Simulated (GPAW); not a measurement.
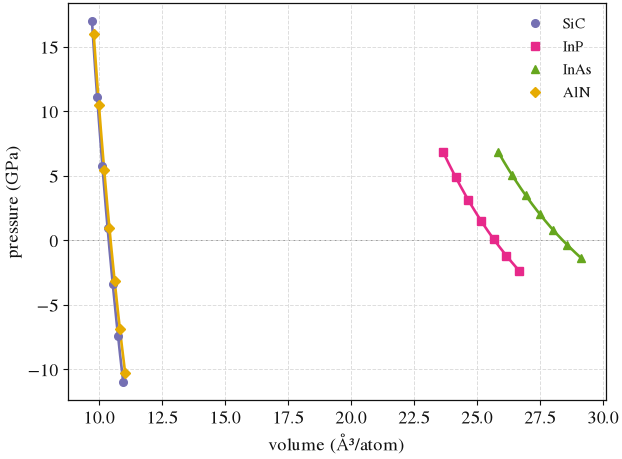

The plot gives the computed pressure against volume, with one curve for each compound, for AlN, InAs, InP and SiC (all in space group F-43m (No. 216)).

Calculation (GPAW 26.7.0): PAW DFT in plane waves, on a grid or in atomic orbitals, no spin polarisation; energies at scaled volumes of the given cell, shape and fractions fixed, counted from the fit's minimum, third-order Birch-Murnaghan fit. Level: r2SCAN.

- occupations: Fermi–Dirac
- smearing width: 0.05 eV
- potentials: GPAW PAW data sets (gpaw data 1.2.1)

Settings that differ: SiC: wave cutoff 800 eV, k mesh 10×10×10; InP: wave cutoff 600 eV, k mesh 8×8×8; InAs: wave cutoff 600 eV, k mesh 8×8×8; AlN: wave cutoff 800 eV, k mesh 10×10×10.

**Order the curves by fitted equilibrium volume, smallest first.**

SiC 10.401, AlN 10.495, InP 25.723, InAs 28.429 Å³/atom.

**Order the curves by fitted bulk modulus, smallest first.**

InAs 57.5, InP 68.5, AlN 209.4, SiC 224.9 GPa.

Note: the fit and the printed pressures may not fully agree, or the minimum may lie near the end of the range.

The computed values:

SiC:
```json
{"volume (Å³/atom)": "9.73", "pressure (GPa)": "16.98"}
{"volume (Å³/atom)": "9.93", "pressure (GPa)": "11.11"}
{"volume (Å³/atom)": "10.14", "pressure (GPa)": "5.79"}
{"volume (Å³/atom)": "10.35", "pressure (GPa)": "0.96"}
{"volume (Å³/atom)": "10.55", "pressure (GPa)": "-3.42"}
{"volume (Å³/atom)": "10.76", "pressure (GPa)": "-7.39"}
{"volume (Å³/atom)": "10.97", "pressure (GPa)": "-10.99"}
```

InP:
```json
{"volume (Å³/atom)": "23.66", "pressure (GPa)": "6.87"}
{"volume (Å³/atom)": "24.16", "pressure (GPa)": "4.90"}
{"volume (Å³/atom)": "24.66", "pressure (GPa)": "3.12"}
{"volume (Å³/atom)": "25.17", "pressure (GPa)": "1.52"}
{"volume (Å³/atom)": "25.67", "pressure (GPa)": "0.09"}
{"volume (Å³/atom)": "26.17", "pressure (GPa)": "-1.19"}
{"volume (Å³/atom)": "26.68", "pressure (GPa)": "-2.35"}
```

InAs:
```json
{"volume (Å³/atom)": "25.84", "pressure (GPa)": "6.88"}
{"volume (Å³/atom)": "26.39", "pressure (GPa)": "5.09"}
{"volume (Å³/atom)": "26.94", "pressure (GPa)": "3.49"}
{"volume (Å³/atom)": "27.49", "pressure (GPa)": "2.06"}
{"volume (Å³/atom)": "28.04", "pressure (GPa)": "0.78"}
{"volume (Å³/atom)": "28.59", "pressure (GPa)": "-0.35"}
{"volume (Å³/atom)": "29.14", "pressure (GPa)": "-1.37"}
```

AlN:
```json
{"volume (Å³/atom)": "9.79", "pressure (GPa)": "16.02"}
{"volume (Å³/atom)": "10.00", "pressure (GPa)": "10.50"}
{"volume (Å³/atom)": "10.21", "pressure (GPa)": "5.49"}
{"volume (Å³/atom)": "10.42", "pressure (GPa)": "0.96"}
{"volume (Å³/atom)": "10.63", "pressure (GPa)": "-3.15"}
{"volume (Å³/atom)": "10.83", "pressure (GPa)": "-6.88"}
{"volume (Å³/atom)": "11.04", "pressure (GPa)": "-10.26"}
```

Time and hardware: 4 timed runs behind this (r2SCAN equation of state; inputs of 2 atoms) took 3.4 to 7.5 min of wall time each, on one thread of Arm Neoverse V2. The hosts were shared with other jobs, which can slow a run.
